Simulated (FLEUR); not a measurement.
# Energy of ZrS$_{2}$ along an even scaling of the cell

System: ZrS$_{2}$ (P-3m1, 3 atoms in the cell).
Method: Kohn-Sham DFT of a periodic cell, PBEsol, all-electron, no spin polarisation (FLEUR MaX-R8.1 (later development tree)).

The 7 runs differ only in the geometry, by an even scaling of the cell at fixed fractional positions. The structure derives from a Materials Project entry.

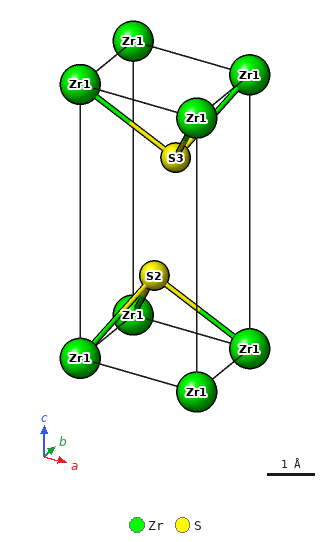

Figure 1. The structure of run 4 (ball-and-stick view of the cell of the calculation, seen slightly off an axis; atoms are numbered from 1 in the order of the input). An atom can appear more than once, as a periodic image.

**Input of run 4**
```
<?xml version="1.0" encoding="UTF-8" standalone="no"?>
<fleurInput fleurInputVersion="0.39">
   <comment>
      ZrS2                                                                                                
   </comment>
   <calculationSetup>
      <cutoffs Kmax="5.24" Gmax="16.2" GmaxXC="16.2" numbands="0"/>
      <scfLoop itmax="60" minDistance="0.00001" maxIterBroyd="15" imix="Anderson" alpha="0.05" precondParam="0.0" spinf="2.0" sdNocoIR="T"/>
      <coreElectrons ctail="T" frcor="F" kcrel="0" coretail_lmax="0"/>
      <xcFunctional name="PBEs" relativisticCorrections="F"/>
      <magnetism jspins="1"/>
      <soc l_soc="F" theta="0.0" phi="0.0" spav="F"/>
      <expertModes spex="0" secvar="F"/>
      <geometryOptimization l_f="T" forcealpha="1.0" forcemix="BFGS" epsdisp="0.0005" epsforce="0.0002"/>
      <ldaU l_linMix="F" mixParam="0.05" spinf="1.0"/>
   </calculationSetup>
   <cell>
      <bzIntegration valenceElectrons="24.0" mode="hist" fermiSmearingEnergy="0.00183747">
         <kPointListSelection listName="default-1"/>
         <!-- k-points included here -->
         <xi:include xmlns:xi="http://www.w3.org/2001/XInclude" href="kpts.xml"> </xi:include>
      </bzIntegration>
      <!-- symmetry operations included here -->
      <xi:include xmlns:xi="http://www.w3.org/2001/XInclude" href="sym.xml"> </xi:include>
      <bulkLattice scale="1.0">
         <bravaisMatrix>
            <row-1>    6.9757020402496206     0.0000000000000000     0.0000000000000000</row-1>
            <row-2>   -3.4878510201248103     6.0411351760618333     0.0000000000000000</row-2>
            <row-3>    0.0000000000000000     0.0000000000000000    11.4159810465174552</row-3>
         </bravaisMatrix>
      </bulkLattice>
   </cell>
   <atomSpecies>
      <species name="Zirconium (Zr)" element="Zr" atomicNumber="40">
         <mtSphere radius="2.49" gridPoints="849" logIncrement="0.015"/>
         <atomicCutoffs lmax="10" lnonsphr="10"/>
         <electronConfig flipSpins="F">
            <coreConfig>(1s1/2) (2s1/2) (2p1/2) (2p3/2) (3s1/2) (3p1/2) (3p3/2) (3d3/2) (3d5/2)</coreConfig>
            <valenceConfig>(4s1/2) (4p1/2) (4p3/2) (5s1/2) (4d3/2) (4d5/2)</valenceConfig>
            <stateOccupation state="(4d3/2)" spinUp="0.400000" spinDown="0.400000"/>
            <stateOccupation state="(4d5/2)" spinUp="0.600000" spinDown="0.600000"/>
         </electronConfig>
         <energyParameters s="5" p="5" d="4" f="4"/>
         <lo type="SCLO" l="0" n="4" eDeriv="0"/>
         <lo type="SCLO" l="1" n="4" eDeriv="0"/>
         <lo type="SCLO" l="1" n="4" eDeriv="1"/>
         <lo type="SCLO" l="2" n="4" eDeriv="2"/>
         <lo type="SCLO" l="3" n="4" eDeriv="2"/>
      </species>
      <species name="Sulfur (S)" element="S" atomicNumber="16">
         <mtSphere radius="1.87" gridPoints="639" logIncrement="0.018"/>
         <atomicCutoffs lmax="8" lnonsphr="8"/>
         <electronConfig flipSpins="F">
            <coreConfig>(1s1/2) (2s1/2) (2p1/2) (2p3/2)</coreConfig>
            <valenceConfig>(3s1/2) (3p1/2) (3p3/2)</valenceConfig>
            <stateOccupation state="(3p1/2)" spinUp="0.666667" spinDown="0.666667"/>
            <stateOccupation state="(3p3/2)" spinUp="1.333333" spinDown="1.333333"/>
         </electronConfig>
         <energyParameters s="3" p="3" d="3" f="4"/>
         <lo type="SCLO" l="0" n="3" eDeriv="2"/>
         <lo type="SCLO" l="1" n="3" eDeriv="2"/>
         <lo type="SCLO" l="2" n="3" eDeriv="2"/>
         <lo type="SCLO" l="3" n="4" eDeriv="2"/>
      </species>
   </atomSpecies>
   <atomGroups>
      <atomGroup species="Zirconium (Zr)">
         <relPos label="                   1">.0000000000 .0000000000 .0000000000</relPos>
         <force calculate="T" relaxXYZ="TTT"/>
      </atomGroup>
      <atomGroup species="Sulfur (S)">
         <relPos label="                   2">1.000/3.000 -1.000/3.000 .2379099700</relPos>
         <relPos label="                   3">-1.000/3.000 1.000/3.000 -.2379099700</relPos>
         <force calculate="T" relaxXYZ="TTT"/>
      </atomGroup>
   </atomGroups>
   <output dos="F" band="F" slice="F">
      <checks vchk="F" cdinf="F"/>
      <bandDOS minEnergy="-.5*Htr" maxEnergy="0.5*Htr" sigma="0.015" storeEVData="T"/>
      <vacuumDOS vacdos="F" integ="F" star="F" nstars="0" locx1="0.0" locy1="0.0" locx2="0.0" locy2="0.0" nstm="0" tworkf="0.0"/>
      <unfoldingBand unfoldBand="F" supercellX="1" supercellY="1" supercellZ="1"/>
      <plotting iplot="0" polar="F">
         <plot TwoD="T" vec1="  1.0  0.0  0.0" vec2="  0.0  1.0  0.0" vec3="  0.0  0.0  1.0" zero="  0.0  0.0  0.0" file="plot"/>
      </plotting>
      <chargeDensitySlicing numkpt="0" minEigenval="0.0" maxEigenval="0.0" nnne="0" pallst="F"/>
      <specialOutput eonly="F"/>
      <moessbauerParams electricFieldGradient="T" isomerShift="T" coreHyperfine="T" valenceHyperfine="T"/>
      <magneticCircularDichroism mcd="F" energyLo="-10.0" energyUp="0.0"/>
   </output>
  <!-- We include the file relax.xml here to enable relaxations (see documentation) -->
  <xi:include xmlns:xi="http://www.w3.org/2001/XInclude" href="relax.xml"> <xi:fallback/> </xi:include>
</fleurInput>
```

Command:
```bash
inpgen -f crystal.txt -profile fastHighL; mpirun -n 4 fleur_MPI -pe_per_kpt 1
```

Run 5 has the same physical settings and fractional positions; its lattice vectors (Å) are:
```
   3.715830    0.000000    0.000000
  -1.857915    3.218003    0.000000
   0.000000    0.000000    6.081085
```

**Results, with one run withheld**

| run | volume per atom (Å³) | free energy per atom, from the lowest run given (meV) | gap on the mesh (eV) |
| --- | --- | --- | --- |
| 1 | 22.337 | 7.45 | 0.94 |
| 2 | 22.813 | 0.67 | 0.96 |
| 3 | 23.288 | 0.00 | 0.97 |
| 4 | 23.763 | 4.85 | 0.98 |
| 5 | 24.238 | ? | ? |
| 6 | 24.714 | 28.94 | 1.00 |
| 7 | 25.189 | 47.26 | 1.01 |

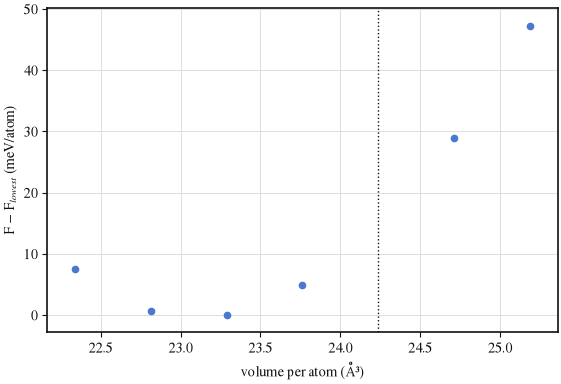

Figure 2. Free energy per atom of the runs given; the dotted line marks run 5.

Estimate the energy of run 5 from the others.

A cubic polynomial in V^(−2/3) (the Birch–Murnaghan form), fitted to the 6 runs given, misses them by at most 0.01 meV per atom. With x = V^(−2/3) − 0.12137 Å⁻², it reads F = 3.2252 − 3820.9 x + 1.0007e+06 x² + 1.5829e+05 x³ (meV per atom). At run 5 it gives 14.64 meV per atom, and the run itself gives 14.66. The fit has its minimum at 23.103 Å³ per atom, where V d²F/dV² gives 93.8 GPa. Cell shape and fractional positions are held, so this is the stiffness under even scaling; the relaxed bulk modulus wasn't computed and can be far lower in a crystal of layers, chains or molecules like this one. The gap on the mesh goes, without turning, from 0.94 eV in run 1 to 1.01 eV in run 7; run 5 has 1.00 eV. These are gaps of this functional on this mesh, which can miss the band edges; they aren't the measured gap.

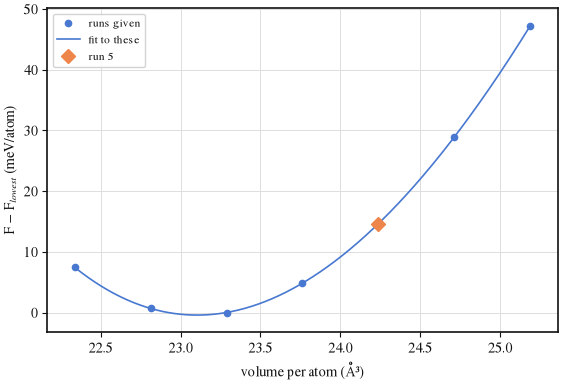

Figure 3. The fit and the withheld run.

**Output (run 5)**
```
Welcome to FLEUR        (www.flapw.de)
      MaX-Release 8.1          (www.max-centre.eu)

 ========== k-point set info ==========
 Selected k-point list: default-1
 k-point list type: mesh
 8 x 8 x 5
 Number of k points: 40

 ------------Calculation Setup---------------------------
 Number of MPI-tasks      :            4
 Number of PE/node        :            4
 Number of OMP-threads    :            1
 Using exactly            1  PE per kpt
 Using exactly            1  PE per kpt
 Using exactly            1  PE per kpt
 Using exactly            1  PE per kpt
 k-points in parallel     :            4
 pe's per k-point         :            1
 No of k-point loops      :           10
 Eigenvalue solver        :       lapack
 Number of basis functions:         1309
 Approximate size of matrices (H+S) per k-point:         0.026 GB
 --------------------------------------------------------

 Iteration:     1   Distance:       8.61454766 me/bohr^3

 Iteration:     2   Distance:       7.66409689 me/bohr^3

 Iteration:     3   Distance:       3.64781627 me/bohr^3

 Iteration:     4   Distance:       4.03640895 me/bohr^3

 Iteration:     5   Distance:       1.91607302 me/bohr^3

 Iteration:     6   Distance:       0.72810235 me/bohr^3

 Iteration:     7   Distance:       0.57674825 me/bohr^3

 Iteration:     8   Distance:       0.04695223 me/bohr^3

 Iteration:     9   Distance:       0.04299787 me/bohr^3

 Iteration:    10   Distance:       0.00636806 me/bohr^3

 Iteration:    11   Distance:       0.00396559 me/bohr^3

 Iteration:    12   Distance:       0.00071873 me/bohr^3

 Iteration:    13   Distance:       0.00032139 me/bohr^3

 Iteration:    14   Distance:       0.00014337 me/bohr^3

 Iteration:    15   Distance:       0.00002925 me/bohr^3

 Iteration:    16   Distance:       0.00002585 me/bohr^3

 Iteration:    17   Distance:       0.00001439 me/bohr^3

 Iteration:    18   Distance:       0.00000622 me/bohr^3

 ********************************************************************
 Run finished successfully
 Stop message:
   all done
 ********************************************************************
```

Wall times with 3 atoms in the input: PBEsol equation of state (6 runs), 2.4 to 2.9 min each; PBEsol single point, 3.6 min. They ran on 4 MPI ranks of AMD EPYC 7R43 (Zen 3). This isn't a like-for-like benchmark. The hosts were shared, so the times are rough.
